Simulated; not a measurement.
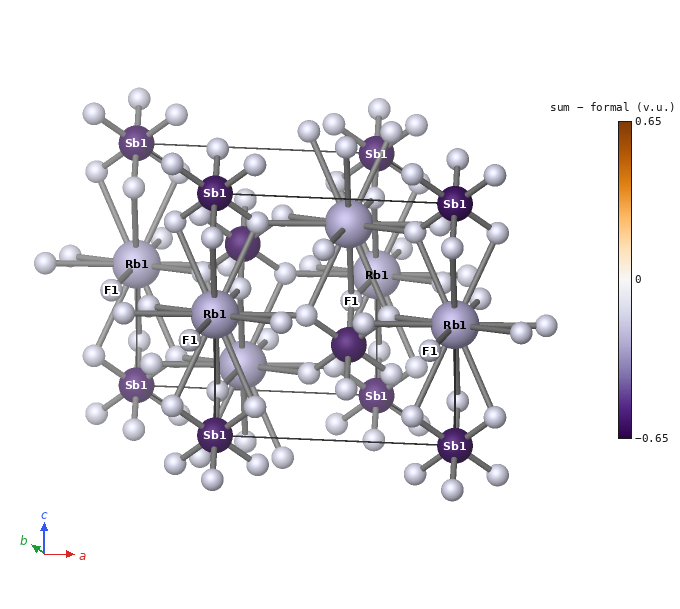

Atoms of RbSbF₆ (R-3, No. 148) coloured by their computed bond-valence sum less the size of their formal valence (view slightly off an axis).

Bond valence s = exp((R0 − d)/b), R0 fitted to published crystal structures with b = 0.37 Å; R0 in Å: Rb+–F 2.113; Sb5+–F 1.806.

The cell is taken from the geometry relaxed with the program, DFT PBE, scalar-relativistic, plane waves, PAW.

```
CELL_PARAMETERS angstrom
7.95882 0.00000 0.00000
-3.97941 6.89254 0.00000
0.00000 0.00000 8.05744
ATOMIC_POSITIONS crystal
Rb 0.00000 0.00000 0.50000
Sb 0.00000 0.00000 0.00000
F 0.75071 0.55629 0.47414
F 0.80558 0.24929 0.47414
F 0.55629 0.80558 0.52586
F 0.19442 0.75071 0.52586
F 0.24929 0.44371 0.52586
F 0.44371 0.19442 0.47414
Rb 0.66667 0.33333 0.83333
Sb 0.66667 0.33333 0.33333
F 0.41738 0.88963 0.80748
F 0.47224 0.58262 0.80748
F 0.22296 0.13891 0.85919
F 0.86109 0.08405 0.85919
F 0.91595 0.77704 0.85919
F 0.11037 0.52776 0.80748
Rb 0.33333 0.66667 0.16667
Sb 0.33333 0.66667 0.66667
F 0.08405 0.22296 0.14081
F 0.13891 0.91595 0.14081
F 0.88963 0.47224 0.19252
F 0.52776 0.41738 0.19252
F 0.58262 0.11037 0.19252
F 0.77704 0.86109 0.14081
```

Site labels: Rb1 at 0.000, 0.000, 0.500; Sb1 at 0.000, 0.000, 0.000; F1 at 0.751, 0.556, 0.474.

Which site departs most from its formal valence?

Sb1, whose sum is 4.39 against 5: it is underbonded, its bonds being long for the ion.

Give the sums of all sites.

```csv
site,"x, y, z",formal valence,bond-valence sum,difference
Rb1,"0.000, 0.000, 0.500",+1,0.71,-0.29
Sb1,"0.000, 0.000, 0.000",+5,4.39,-0.61
F1,"0.751, 0.556, 0.474",−1,0.85,-0.15
```

Is the structure strained by this measure?

The global instability index (root mean square of the differences over all atoms) is 0.27 v.u.: above 0.2, which by the usual rule of thumb marks a strained structure, or a parameter that doesn't suit the bond. Cells relaxed with PBE tend to have slightly long bonds, which would lower such sums; a cell held at other lengths needn't follow.

Run time: the PBE cell relaxation behind this (8 atoms in its input) took 18 s on 2 threads of AMD EPYC 7R43 (Zen 3), with a peak memory of 0.57 GiB. The command was `dft run input.yaml --threads 2 --pin off --max-ram 5120MiB --backend cpu --events-out ev --progress --plain --runs-dir out`. The host was shared with other jobs. The program was a development build.
